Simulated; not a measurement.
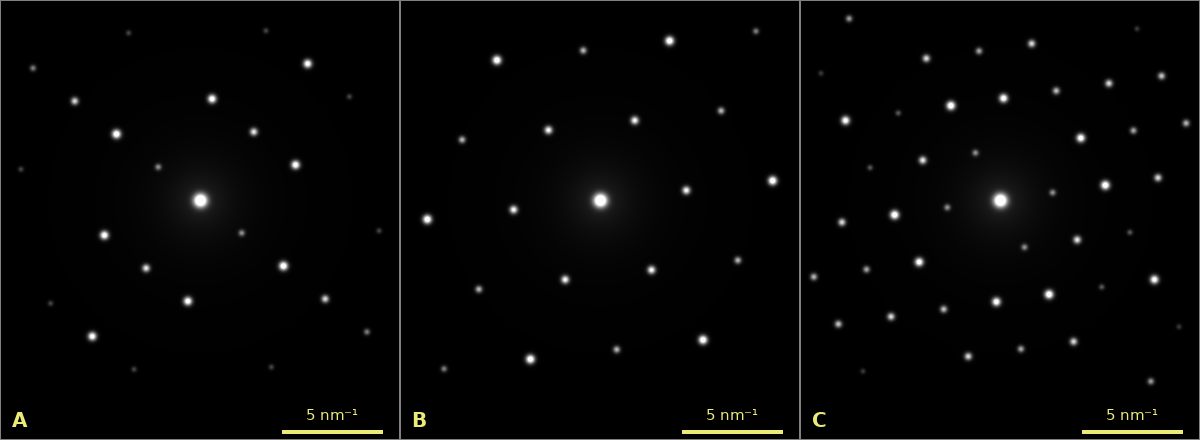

Kinematic zone-axis patterns, calculated for 300 keV electrons with B = 0.5 Å².

All three come from Co, space group Fd-3m (No. 227), a = 6.512 Å. Structure: the geometry relaxed with DFT PBE, scalar-relativistic, plane waves, PAW.

```
Co
1.0
     6.51222    0.00000    0.00000
     0.00000    6.51222    0.00000
     0.00000    0.00000    6.51222
Co
24
Direct
  0.25000 0.25000 0.25000
  0.50000 0.00000 0.50000
  0.37500 0.87500 0.12500
  0.37500 0.62500 0.37500
  0.12500 0.87500 0.37500
  0.12500 0.62500 0.12500
  0.25000 0.75000 0.75000
  0.50000 0.50000 0.00000
  0.37500 0.37500 0.62500
  0.37500 0.12500 0.87500
  0.12500 0.37500 0.87500
  0.12500 0.12500 0.62500
  0.75000 0.25000 0.75000
  0.00000 0.00000 0.00000
  0.87500 0.87500 0.62500
  0.87500 0.62500 0.87500
  0.62500 0.87500 0.87500
  0.62500 0.62500 0.62500
  0.75000 0.75000 0.25000
  0.00000 0.50000 0.50000
  0.87500 0.37500 0.12500
  0.87500 0.12500 0.37500
  0.62500 0.37500 0.37500
  0.62500 0.12500 0.12500
```

Assign the zone axes [110], [111], [211] to A, B and C.

A is [211]: rectangular net of -1 1 1 at d = 3.76 Å and 0 -2 2 at d = 2.30 Å, at 90.0°. B is [111]: hexagonal net of -2 2 0 at d = 2.30 Å and -2 0 2 at d = 2.30 Å, at 60.0°. C is [110]: centred rectangular net of -1 1 -1 at d = 3.76 Å and -1 1 1 at d = 3.76 Å, at 70.5°.

Run time: the PBE cell relaxation behind this (6 atoms in its input) needed 2.1 min of wall time on one thread (processor not recorded). The program was a development build.
